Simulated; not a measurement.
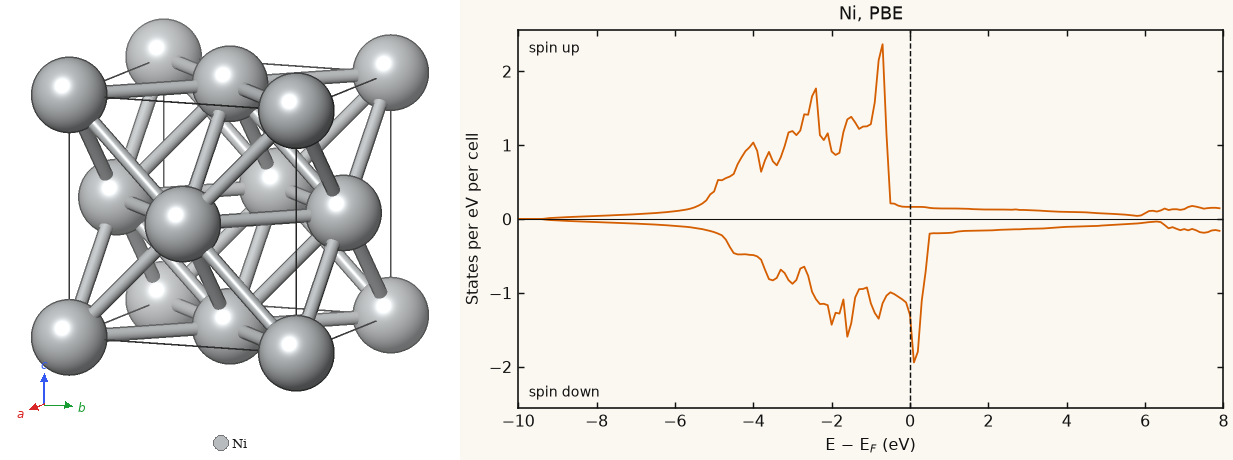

Write a caption that states what the plot shows.

Density of states of fcc Ni, space group Fm-3m (No. 225), 1 atom in the primitive cell (cubic a = 3.475 Å), beside the structure. Computed with an electronic-structure code: PBE, built-in PAW, collinear spin, ferromagnetic start, no spin-orbit coupling, 10×10×10 k mesh in the self-consistent step, 420 eV cutoff, Fermi-Dirac smearing of 0.05 eV. Energies are counted from the Fermi level. Spin-down states are drawn negative.

It is a metal. The density of states at the Fermi level is about 1.6 per eV and cell (mean within 0.25 eV). At the Fermi level spin up gives about 0.17 and spin down about 1.5 states per eV, a polarisation (up − down)/(up + down) of about −0.8. The two spin channels differ: the cell has a net moment of 0.7 μB, with spin up in the majority.

The density of states comes from the program's own step for it, whose mesh and broadening can differ from those of the self-consistent step. The run ends ferromagnetic, with 0.72 μB a cell. The k mesh is thin for a metal, so its Fermi level is uncertain by some hundredths of an eV. The cell is at 9 GPa in this functional. The k mesh is thin for a density of states, so fine features aren't converged.

Timing: the run behind this took 1.9 s (wall time) on 2 threads of Arm Neoverse V1, with a peak memory of 0.27 GiB. Command: `dft run input.yaml --threads 2 --pin off --max-ram 5632MiB --backend cpu --events-out ev --progress --plain --runs-dir out`. The host was shared, and the program was a development build.
